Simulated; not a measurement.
## Run report: KNi₂S₂, geometry relaxation (part 3 of 3)

KNi₂S₂ (5 atoms in the cell); DFT r2SCAN, scalar-relativistic, plane waves, PAW, spin-polarised; cutoff 500 eV, 14×14×14 k-mesh, Gaussian smearing of 0.05 eV, collinear spins. The structure derives from an entry of the Crystallography Open Database.

Geometry of the input (Å; fractional positions):
```
-1.8656  1.8656  6.6114
1.8656  -1.8656  6.6114
1.8656  1.8656  -6.6114
K  0.0000  0.0000  0.0000
Ni 0.7500  0.2500  0.5000
Ni 0.2500  0.7500  0.5000
S  0.3513  0.3513  0.0000
S  0.6487  0.6487  0.0000
```

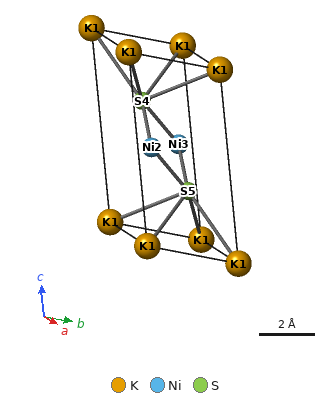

Figure 1. The geometry at step 4 of the log (ball-and-stick view of the reduced cell, seen slightly off an axis; atoms are numbered from 1 in the order of the input).

Trajectory as extended XYZ, continued
```
5
Lattice="-1.8628 1.8628 6.6309 1.8628 -1.8628 6.6309 1.8628 1.8628 -6.6309" Properties=species:S:1:pos:R:3:forces:R:3 step=3 energy=-15048.39128 pressure_GPa=-0.85
K     0.0000    0.0000    0.0000    0.0000   0.0000   0.0000
Ni    0.0000    1.8628    3.3154    0.0000   0.0000   0.0000
Ni    1.8628    0.0000    3.3154    0.0000   0.0000   0.0000
S     0.0000    0.0000    4.6449    0.0000   0.0000   0.0021
S     0.0000    0.0000    8.6169    0.0000   0.0000  -0.0021
5
Lattice="-1.8628 1.8628 6.6309 1.8628 -1.8628 6.6309 1.8628 1.8628 -6.6309" Properties=species:S:1:pos:R:3:forces:R:3 step=4 energy=-15048.39129 pressure_GPa=-0.85
K     0.0000    0.0000    0.0000    0.0000   0.0000   0.0000
Ni    0.0000    1.8628    3.3154    0.0000   0.0000   0.0000
Ni    1.8628    0.0000    3.3154    0.0000   0.0000   0.0000
S     0.0000    0.0000    4.6449    0.0000   0.0000   0.0020
S     0.0000    0.0000    8.6169    0.0000   0.0000  -0.0020
```

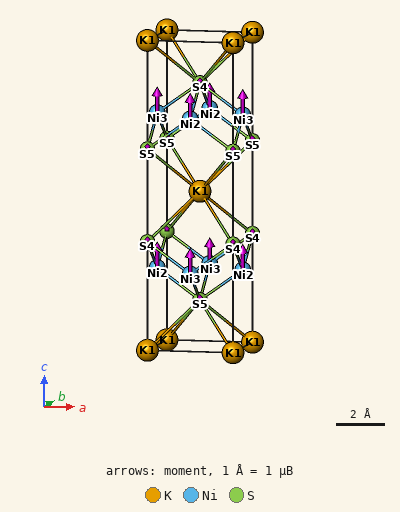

Figure 2. Magnetic moments of the sites as pink arrows (ball-and-stick view of the cell 2 times as large as that of the calculation, set on its symmetry axes, seen slightly off an axis; atoms are numbered from 1 in the order of the input); small moments hardly show. The run is collinear, so the axis drawn is arbitrary. Site moments: Ni2, Ni3 (1.13 μB); S4, S5 (0.24 μB). They are counted near the atoms and needn't add up to the moment of the cell.

Cost: the r2SCAN fixed-volume relaxation behind this (5 atoms in its input) took 4.8 min (wall time) on 4 threads of Arm Neoverse V2, with a peak memory of 1.7 GiB. Command: `dft run input.yaml --threads 4 --pin off --max-ram 10240MiB --backend cpu --events-out ev --progress --plain --runs-dir out`. The host was shared with other jobs. The program was a development build.
